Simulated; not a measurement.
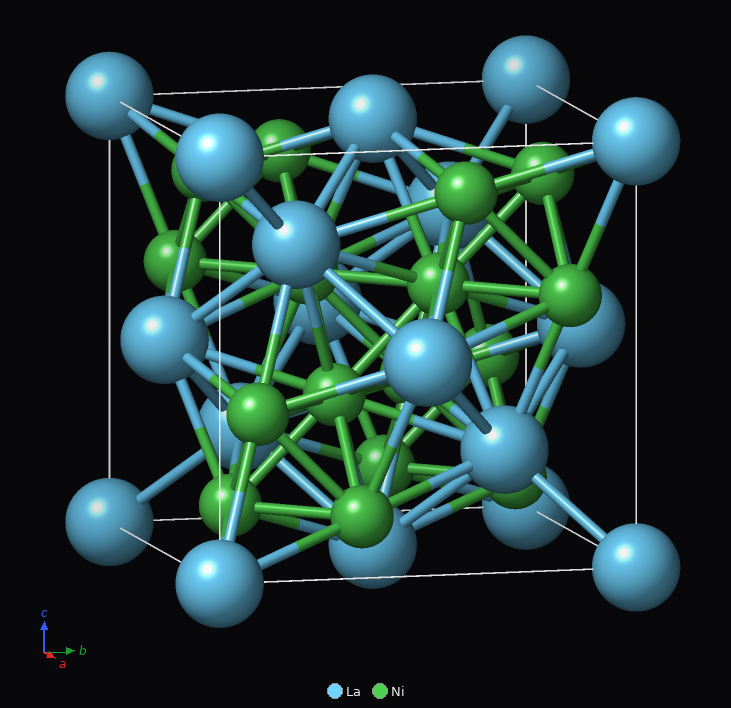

Ball-and-stick representation of a periodic structure, projected slightly off an axis. The conventional unit cell is drawn as a box.

The composition is LaNi2.

### Which known structure type is this?

Cubic Laves phase (C15, MgCu₂ type).

### What does the coordination shell of Ni look like?

Each Ni has six La and six Ni.

### What kind of network do the bonds form?

The bonds build a three-dimensional framework.

The cell started as a structure as deposited in the Crystallography Open Database. It was the input of a calculation with the program.

The run behind this (6 atoms in its input) took 10 s of wall time on 4 threads of Arm Neoverse V1, with a peak memory of 0.77 GiB. The host was shared with other jobs. The program was a development build.
